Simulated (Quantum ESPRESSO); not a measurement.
**Run report: LiBe, geometry relaxation (part 1 of 2)**

LiBe (P1, 2 atoms in the cell), computed with Kohn-Sham DFT of a periodic cell, LDA, unnamed-code NC SR PBE, no spin polarisation (Quantum ESPRESSO 7.5).

The structure derives from a Materials Project entry.

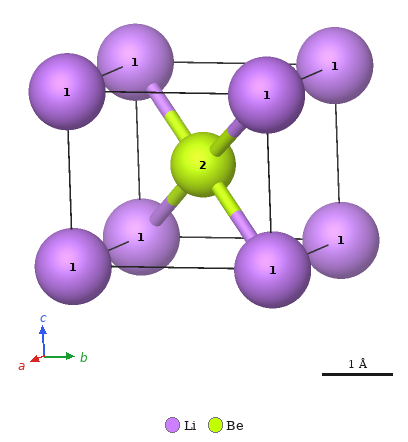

Figure 1. The structure as given in the input (ball-and-stick view of the cell of the calculation, seen slightly off an axis; atoms are numbered from 1 in the order of the input). An atom can appear more than once, as a periodic image.

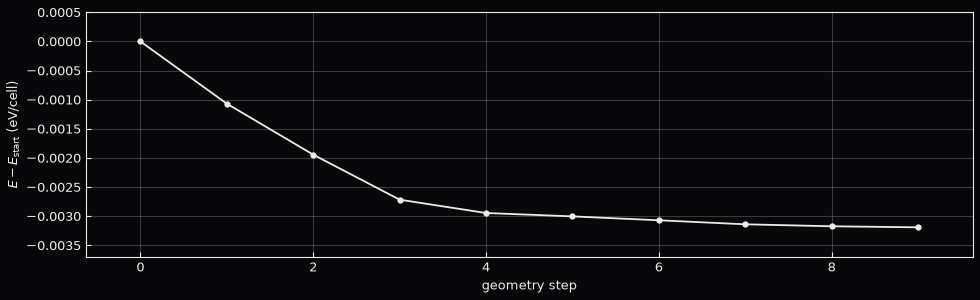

Figure 2. Progress of the relaxation, step by step (steps are counted from 0).

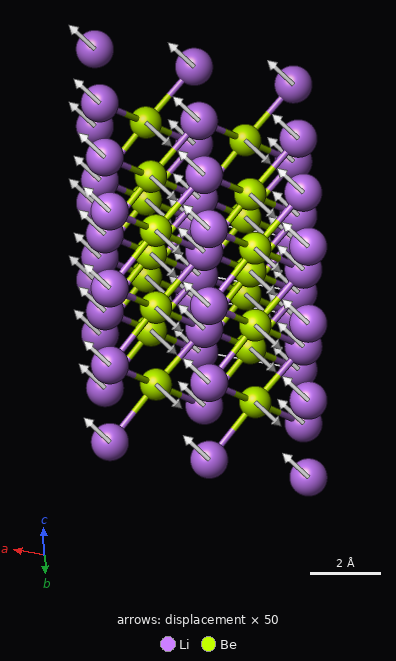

Figure 3. The starting structure with the displacements as white arrows, magnified 50 times (ball-and-stick view of the cell of the calculation, repeated 2 × 3 × 3, seen at an oblique angle). Over 9 geometry steps the energy falls by 3.2 meV per cell of the calculation. Largest force component: 0.12 eV/Å at the start, 0.0099 eV/Å at the end. The largest moves, 0.022 Å, are those of Li1 and Be2. Largest moves by element: Li 0.022 Å, Be 0.022 Å. The cell doesn't change. Among the contacts that change: Li1–Be2 2.321 → 2.287 Å. Among the angles that change: Be2–Li1–Be2 177.7° → 179.9°, Li1–Be2–Li1 177.7° → 179.9°. The space group (tolerance 0.01 Å) goes from P1 (No. 1) to P-1 (No. 2). (Atoms are counted from 1 in the order of the input.)

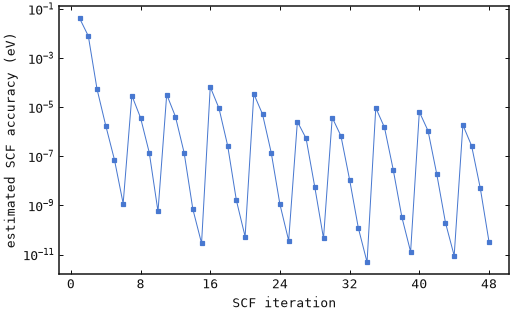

Figure 4. Convergence of the self-consistent field: estimated SCF accuracy against the iteration. The field takes 48 iterations in all.

The input and output of the run follow.

**The input**
```
&CONTROL
  calculation = 'relax'
  prefix = 'pwscf'
  outdir = './tmp'
  pseudo_dir = './pseudo'
  tprnfor = .true.
  disk_io = 'low'
  nstep = 40
  forc_conv_thr = 0.0004
  etot_conv_thr = 1d-05
/
&SYSTEM
  ibrav = 0
  nat = 2
  ntyp = 2
  ecutwfc = 132
  nbnd = 9
  input_dft = 'pz'
  occupations = 'smearing'
  smearing = 'gaussian'
  degauss = 0.00999582
/
&ELECTRONS
  conv_thr = 4d-10
  electron_maxstep = 120
  mixing_beta = 0.5
/
&IONS
  ion_dynamics = 'bfgs'
/
ATOMIC_SPECIES
Li     6.9400 Li.upf
Be     9.0122 Be.upf
CELL_PARAMETERS angstrom
   2.8853679200   -0.3223059100    0.1371757500
  -0.3223059100    2.8610508600   -0.0200818500
   0.1371757500   -0.0200818500    2.5835250900
ATOMIC_POSITIONS crystal
Li     0.9943059700    0.0001192600    0.9951775700
Be     0.5056940300    0.4998807400    0.5048224300
K_POINTS automatic
6 6 7 0 0 0
```

Launched with:
```bash
OMP_NUM_THREADS=1 pw.x -in pw.in > pw.out
```

**The program's output**
```
This program is part of the open-source Quantum ESPRESSO suite
     for quantum simulation of materials; please cite
         "P. Giannozzi et al., J. Phys.:Condens. Matter 21 395502 (2009);
         "P. Giannozzi et al., J. Phys.:Condens. Matter 29 465901 (2017);
         "P. Giannozzi et al., J. Chem. Phys. 152 154105 (2020);
          URL
     in publications or presentations arising from this work. More details at

     IMPORTANT: XC functional enforced from input :
     Exchange-correlation= PZ
                           (   1   1   0   0   0   0   0)
     Any further DFT definition will be discarded
     Please, verify this is what you really want

     G-vector sticks info
     --------------------
     sticks:   dense  smooth     PW     G-vecs:    dense   smooth      PW
     Sum        1223    1223    367                29007    29007    4783

     Using Slab Decomposition

     bravais-lattice index     =            0
     lattice parameter (alat)  =       5.4926  a.u.
     unit-cell volume          =     141.7546 (a.u.)^3
     number of atoms/cell      =            2
     number of atomic types    =            2
     number of electrons       =         7.00
     number of Kohn-Sham states=            9
     kinetic-energy cutoff     =     132.0000  Ry
     charge density cutoff     =     528.0000  Ry
     scf convergence threshold =      4.0E-10
     mixing beta               =       0.5000
     number of iterations used =            8  plain     mixing
     energy convergence thresh.=      1.0E-05
     force convergence thresh. =      4.0E-04
     Exchange-correlation= PZ
                           (   1   1   0   0   0   0   0)
     nstep                     =           40

     celldm(1)=   5.492588  celldm(2)=   0.000000  celldm(3)=   0.000000
     celldm(4)=   0.000000  celldm(5)=   0.000000  celldm(6)=   0.000000

     crystal axes: (cart. coord. in units of alat)
               a(1) = (   0.992712  -0.110889   0.047195 )
               a(2) = (  -0.110889   0.984345  -0.006909 )
               a(3) = (   0.047195  -0.006909   0.888862 )

     reciprocal axes: (cart. coord. in units 2 pi/alat)
               b(1) = (  1.022709  0.114836 -0.053409 )
               b(2) = (  0.114836  1.028854  0.001900 )
               b(3) = ( -0.053409  0.001900  1.127884 )

     PseudoPot. # 1 for Li read from file:
     Li.upf
     Pseudo is Norm-conserving, Zval =  3.0
    unnamed make-channels, of a published file: Generated using ONCVPSP code by D. R.
     Using radial grid of 1944 points,  4 beta functions with:
                l(1) =   0
                l(2) =   0
                l(3) =   1
                l(4) =   1

     PseudoPot. # 2 for Be read from file:
     Be.upf
     Pseudo is Norm-conserving, Zval =  4.0
    unnamed make-channels, of a published file: Generated using ONCVPSP code by D. R.
     Using radial grid of 1358 points,  4 beta functions with:
                l(1) =   0
                l(2) =   0
                l(3) =   1
                l(4) =   1

     atomic species   valence    mass     pseudopotential
     Li                3.00     6.94000     Li( 1.00)
     Be                4.00     9.01220     Be( 1.00)

     No symmetry found

   Cartesian axes

     site n.     atom                  positions (alat units)
         1        Li     tau(   1) = (   1.0340135  -0.1170165   0.9315017  )
         2        Be     tau(   2) = (   0.4704021   0.4324912   0.4691303  )

     number of k points=   128  Gaussian smearing, width (Ry)=  0.0100

     Number of k-points >= 100: set verbosity='high' to print them.

     Dense  grid:    29007 G-vectors     FFT dimensions: (  45,  40,  36)

     Initial potential from superposition of free atoms

     starting charge       6.9953, renormalised to       7.0000
     Starting wfcs are    4 randomized atomic wfcs +    5 random wfcs

     Self-consistent Calculation

     iteration #  1     ecut=   132.00 Ry     beta= 0.50
     Davidson diagonalization with overlap
     ethr =  1.00E-02,  avg # of iterations =  6.8

     Threshold (ethr) on eigenvalues was too large:
     Diagonalizing with lowered threshold

     Davidson diagonalization with overlap
     ethr =  4.45E-05,  avg # of iterations =  3.4

     total energy              =     -42.71533750 Ry
     estimated scf accuracy    <       0.00308813 Ry

     iteration #  2     ecut=   132.00 Ry     beta= 0.50
     Davidson diagonalization with overlap
     ethr =  4.41E-05,  avg # of iterations =  1.0

     total energy              =     -42.71514926 Ry
     estimated scf accuracy    <       0.00058781 Ry

     iteration #  3     ecut=   132.00 Ry     beta= 0.50
     Davidson diagonalization with overlap
     ethr =  8.40E-06,  avg # of iterations =  1.4

     total energy              =     -42.71519340 Ry
     estimated scf accuracy    <       0.00000404 Ry

     iteration #  4     ecut=   132.00 Ry     beta= 0.50
     Davidson diagonalization with overlap
     ethr =  5.77E-08,  avg # of iterations =  2.2

     total energy              =     -42.71519407 Ry
     estimated scf accuracy    <       0.00000013 Ry

     iteration #  5     ecut=   132.00 Ry     beta= 0.50
     Davidson diagonalization with overlap
     ethr =  1.79E-09,  avg # of iterations =  1.4

     total energy              =     -42.71519408 Ry
     estimated scf accuracy    <          5.4E-09 Ry

     iteration #  6     ecut=   132.00 Ry     beta= 0.50
     Davidson diagonalization with overlap
     ethr =  7.74E-11,  avg # of iterations =  1.4

     End of self-consistent calculation

     Number of k-points >= 100: set verbosity='high' to print the bands.

     the Fermi energy is     4.1045 ev

!    total energy              =     -42.71519408 Ry
     estimated scf accuracy    <          8.9E-11 Ry
     smearing contrib. (-TS)   =      -0.00044237 Ry
     internal energy E=F+TS    =     -42.71475171 Ry

     The total energy is F=E-TS. E is the sum of the following terms:
     one-electron contribution =     -25.96597329 Ry
     hartree contribution      =       8.66934046 Ry
     xc contribution           =      -8.25536366 Ry
     ewald contribution        =     -17.16275522 Ry

     convergence has been achieved in   6 iterations

     Forces acting on atoms (cartesian axes, Ry/au):

     atom    1 type  1   force =     0.00466058    0.00278158    0.00386621
     atom    2 type  2   force =    -0.00466058   -0.00278158   -0.00386621

     Total force =     0.009424     Total SCF correction =     0.000009

     BFGS Geometry Optimization
     Energy error            =      8.9E-05 Ry
     Gradient error          =      4.7E-03 Ry/Bohr

     number of scf cycles    =   1
     number of bfgs steps    =   0

     energy             new  =     -42.7151940765 Ry

     new trust radius        =       0.0066637667 bohr
     new conv_thr            =       0.0000000004 Ry

ATOMIC_POSITIONS (crystal)
Li               0.9951943218        0.0007390752        0.9959271263
Be               0.5048056782        0.4992609248        0.5040728737

     NEW-OLD atomic charge density approx. for the potential

     Self-consistent Calculation

     iteration #  1     ecut=   132.00 Ry     beta= 0.50
     Davidson diagonalization with overlap
     ethr =  1.00E-06,  avg # of iterations =  3.2

     Threshold (ethr) on eigenvalues was too large:
     Diagonalizing with lowered threshold

     Davidson diagonalization with overlap
     ethr =  3.15E-08,  avg # of iterations =  1.0

     total energy              =     -42.71527251 Ry
     estimated scf accuracy    <       0.00000224 Ry

     iteration #  2     ecut=   132.00 Ry     beta= 0.50
     Davidson diagonalization with overlap
     ethr =  3.19E-08,  avg # of iterations =  1.0

     total energy              =     -42.71527253 Ry
     estimated scf accuracy    <       0.00000027 Ry

     iteration #  3     ecut=   132.00 Ry     beta= 0.50
     Davidson diagonalization with overlap
     ethr =  3.84E-09,  avg # of iterations =  1.0

     total energy              =     -42.71527254 Ry
     estimated scf accuracy    <       0.00000001 Ry

     iteration #  4     ecut=   132.00 Ry     beta= 0.50
     Davidson diagonalization with overlap
     ethr =  1.45E-10,  avg # of iterations =  1.0

     End of self-consistent calculation

     Number of k-points >= 100: set verbosity='high' to print the bands.

     the Fermi energy is     4.1046 ev

!    total energy              =     -42.71527254 Ry
     estimated scf accuracy    <          4.2E-11 Ry
     smearing contrib. (-TS)   =      -0.00044235 Ry
     internal energy E=F+TS    =     -42.71483020 Ry

     The total energy is F=E-TS. E is the sum of the following terms:
     one-electron contribution =     -25.96511529 Ry
     hartree contribution      =       8.66891766 Ry
     xc contribution           =      -8.25533107 Ry
     ewald contribution        =     -17.16330150 Ry

     convergence has been achieved in   4 iterations

     Forces acting on atoms (cartesian axes, Ry/au):

     atom    1 type  1   force =     0.00355274    0.00168476    0.00333083
     atom    2 type  2   force =    -0.00355274   -0.00168476   -0.00333083

     Total force =     0.007288     Total SCF correction =     0.000011
     Energy error            =      7.8E-05 Ry
     Gradient error          =      3.6E-03 Ry/Bohr

     number of scf cycles    =   2
     number of bfgs steps    =   1

     energy             old  =     -42.7151940765 Ry
     energy             new  =     -42.7152725450 Ry

     CASE: energy            _new < energy            _old

     new trust radius        =       0.0073301433 bohr
     new conv_thr            =            3.1E-11 Ry

ATOMIC_POSITIONS (crystal)
Li               0.9961408669        0.0013004982        0.9968479193
Be               0.5038591331        0.4986995018        0.5031520807

     NEW-OLD atomic charge density approx. for the potential

     Self-consistent Calculation

     iteration #  1     ecut=   132.00 Ry     beta= 0.50
     Davidson diagonalization with overlap
     ethr =  1.00E-06,  avg # of iterations =  3.5

     Threshold (ethr) on eigenvalues was too large:
     Diagonalizing with lowered threshold

     Davidson diagonalization with overlap
     ethr =  3.45E-08,  avg # of iterations =  1.0

     total energy              =     -42.71533681 Ry
     estimated scf accuracy    <       0.00000245 Ry

     iteration #  2     ecut=   132.00 Ry     beta= 0.50
     Davidson diagonalization with overlap
     ethr =  3.49E-08,  avg # of iterations =  1.0

     total energy              =     -42.71533682 Ry
     estimated scf accuracy    <       0.00000031 Ry

     iteration #  3     ecut=   132.00 Ry     beta= 0.50
     Davidson diagonalization with overlap
     ethr =  4.44E-09,  avg # of iterations =  1.0

     total energy              =     -42.71533684 Ry
     estimated scf accuracy    <       0.00000001 Ry

     iteration #  4     ecut=   132.00 Ry     beta= 0.50
     Davidson diagonalization with overlap
     ethr =  1.62E-10,  avg # of iterations =  1.0

     total energy              =     -42.71533684 Ry
     estimated scf accuracy    <          5.2E-11 Ry

     iteration #  5     ecut=   132.00 Ry     beta= 0.50
     Davidson diagonalization with overlap
     ethr =  7.47E-13,  avg # of iterations =  1.5

     End of self-consistent calculation

     Number of k-points >= 100: set verbosity='high' to print the bands.

     the Fermi energy is     4.1047 ev

!    total energy              =     -42.71533684 Ry
     estimated scf accuracy    <          2.1E-12 Ry
     smearing contrib. (-TS)   =      -0.00044231 Ry
     internal energy E=F+TS    =     -42.71489452 Ry

     The total energy is F=E-TS. E is the sum of the following terms:
     one-electron contribution =     -25.96441858 Ry
     hartree contribution      =       8.66857216 Ry
     xc contribution           =      -8.25530441 Ry
     ewald contribution        =     -17.16374369 Ry

     convergence has been achieved in   5 iterations

     Forces acting on atoms (cartesian axes, Ry/au):

     atom    1 type  1   force =     0.00245841    0.00063460    0.00262738
     atom    2 type  2   force =    -0.00245841   -0.00063460   -0.00262738

     Total force =     0.005167     Total SCF correction =     0.000003
     Energy error            =      6.4E-05 Ry
     Gradient error          =      2.6E-03 Ry/Bohr

     number of scf cycles    =   3
     number of bfgs steps    =   2

     energy             old  =     -42.7152725450 Ry
     energy             new  =     -42.7153368368 Ry

     CASE: energy            _new < energy            _old

     new trust radius        =       0.0109952150 bohr
     new conv_thr            =            2.6E-11 Ry

ATOMIC_POSITIONS (crystal)
Li               0.9975167832        0.0019375048        0.9983414051
Be               0.5024832168        0.4980624952        0.5016585949

     NEW-OLD atomic charge density approx. for the potential

     Self-consistent Calculation

     iteration #  1     ecut=   132.00 Ry     beta= 0.50
     Davidson diagonalization with overlap
     ethr =  1.00E-06,  avg # of iterations =  4.0

     Threshold (ethr) on eigenvalues was too large:
     Diagonalizing with lowered threshold

     Davidson diagonalization with overlap
     ethr =  6.98E-08,  avg # of iterations =  1.0

     total energy              =     -42.71539362 Ry
     estimated scf accuracy    <       0.00000495 Ry

     iteration #  2     ecut=   132.00 Ry     beta= 0.50
     Davidson diagonalization with overlap
     ethr =  7.07E-08,  avg # of iterations =  1.0

     total energy              =     -42.71539362 Ry
     estimated scf accuracy    <       0.00000067 Ry

     iteration #  3     ecut=   132.00 Ry     beta= 0.50
     Davidson diagonalization with overlap
     ethr =  9.54E-09,  avg # of iterations =  1.0

     total energy              =     -42.71539364 Ry
     estimated scf accuracy    <       0.00000002 Ry

     iteration #  4     ecut=   132.00 Ry     beta= 0.50
     Davidson diagonalization with overlap
     ethr =  3.26E-10,  avg # of iterations =  1.0

     total energy              =     -42.71539364 Ry
     estimated scf accuracy    <          1.2E-10 Ry

     iteration #  5     ecut=   132.00 Ry     beta= 0.50
     Davidson diagonalization with overlap
     ethr =  1.74E-12,  avg # of iterations =  1.4

     End of self-consistent calculation

     Number of k-points >= 100: set verbosity='high' to print the bands.

     the Fermi energy is     4.1048 ev

!    total energy              =     -42.71539364 Ry
     estimated scf accuracy    <          4.0E-12 Ry
     smearing contrib. (-TS)   =      -0.00044225 Ry
     internal energy E=F+TS    =     -42.71495139 Ry

     The total energy is F=E-TS. E is the sum of the following terms:
     one-electron contribution =     -25.96379425 Ry
     hartree contribution      =       8.66825781 Ry
     xc contribution           =      -8.25527952 Ry
     ewald contribution        =     -17.16413543 Ry

     convergence has been achieved in   5 iterations

     Forces acting on atoms (cartesian axes, Ry/au):

     atom    1 type  1   force =     0.00100046   -0.00069440    0.00142705
     atom    2 type  2   force =    -0.00100046    0.00069440   -0.00142705

     Total force =     0.002653     Total SCF correction =     0.000003
     Energy error            =      5.7E-05 Ry
     Gradient error          =      1.4E-03 Ry/Bohr

     number of scf cycles    =   4
     number of bfgs steps    =   3

     energy             old  =     -42.7153368368 Ry
     energy             new  =     -42.7153936422 Ry

     CASE: energy            _new < energy            _old

     new trust radius        =       0.0085959395 bohr
     new conv_thr            =            1.4E-11 Ry

ATOMIC_POSITIONS (crystal)
Li               0.9985344756        0.0021415962        0.9995947530
Be               0.5014655244        0.4978584038        0.5004052470

     NEW-OLD atomic charge density approx. for the potential

     Self-consistent Calculation

     iteration #  1     ecut=   132.00 Ry     beta= 0.50
     Davidson diagonalization with overlap
     ethr =  1.00E-06,  avg # of iterations =  3.4

     Threshold (ethr) on eigenvalues was too large:
     Diagonalizing with lowered threshold

     Davidson diagonalization with overlap
     ethr =  3.58E-08,  avg # of iterations =  1.0

     total energy              =     -42.71541048 Ry
     estimated scf accuracy    <       0.00000254 Ry

     iteration #  2     ecut=   132.00 Ry     beta= 0.50
     Davidson diagonalization with overlap
     ethr =  3.62E-08,  avg # of iterations =  1.0

     total energy              =     -42.71541049 Ry
     estimated scf accuracy    <       0.00000038 Ry

     iteration #  3     ecut=   132.00 Ry     beta= 0.50
     Davidson diagonalization with overlap
     ethr =  5.46E-09,  avg # of iterations =  1.0
```

Timing: the LDA relaxation behind this (2 atoms in its input) took 2 min on one thread of Intel Xeon 6975P-C (Granite Rapids). The host was shared, so the time is rough.
